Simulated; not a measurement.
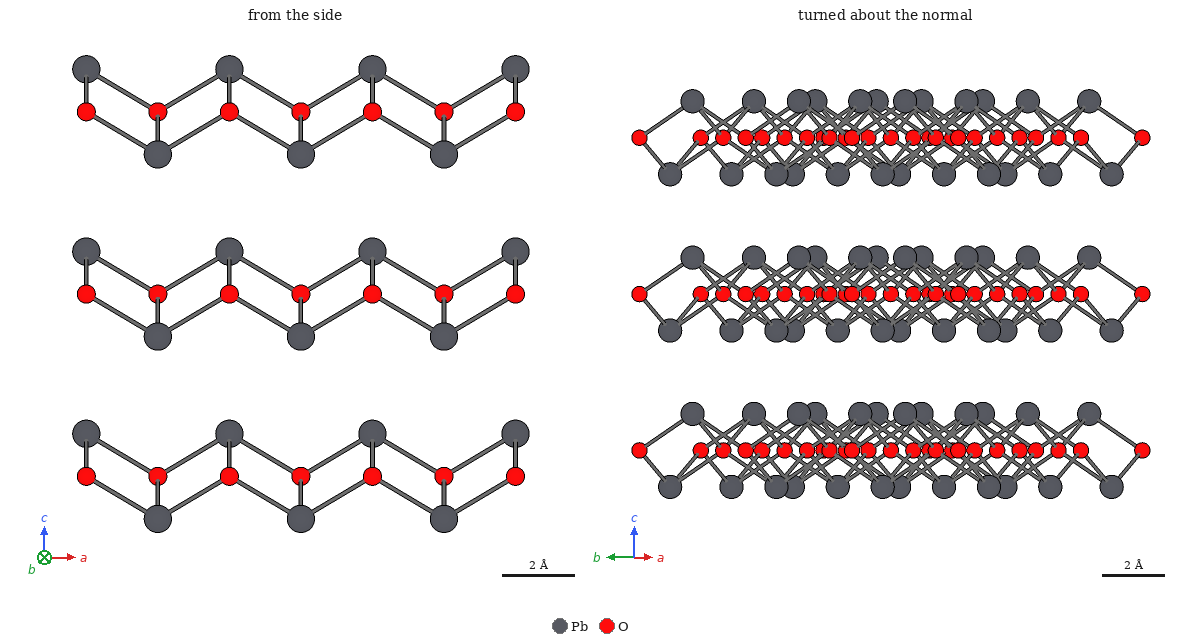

A ball-and-stick picture of a periodic slab, seen from the side and turned about the normal. The surface normal points up in side views; the vacuum is left out. 3×3 cells are drawn in the plane, with atoms at the edges repeated.

The cell holds 6 Pb, 6 O. The slab was cut from bulk PbO (P4/nmm).

> Which elements lie outermost on each side?

The top face ends in Pb, the bottom face in Pb. The two faces are alike.

> What is the slab's thickness, atom centre to atom centre?

About 13 Å from the lowest to the highest atom.

> What layers make up the slab, from top to bottom?

Nine planes: Pb / O / Pb / Pb / O / Pb / Pb / O / Pb.

> Which (hkl) is this?

(0 0 1).

Level of theory and settings: unnamed code, DFT PBEsol, scalar-relativistic, plane waves, PAW, a cutoff energy of 420 eV, k-points on a 7×7×1 grid, Gaussian smearing of 0.05 eV, no spin polarisation.

> How far below the vacuum level of the top face are the band edges?

The valence edge lies 4.26 eV below it (ionisation potential) and the conduction edge 2.40 eV (electron affinity). These are Kohn-Sham band edges, only estimates of the true removal and addition energies, and on cut faces they can belong to dangling-bond states in place of the bulk bands.

Its origin is a structure based on an entry of the Crystallography Open Database, from which, or from its relaxed cell, a slab was cut. The atoms were relaxed in a fixed cell with DFT PBEsol, scalar-relativistic, plane waves, PAW.

The PBEsol relaxation behind this (12 atoms in its input) needed 3.1 min on one thread (processor not recorded). The program was a development build.
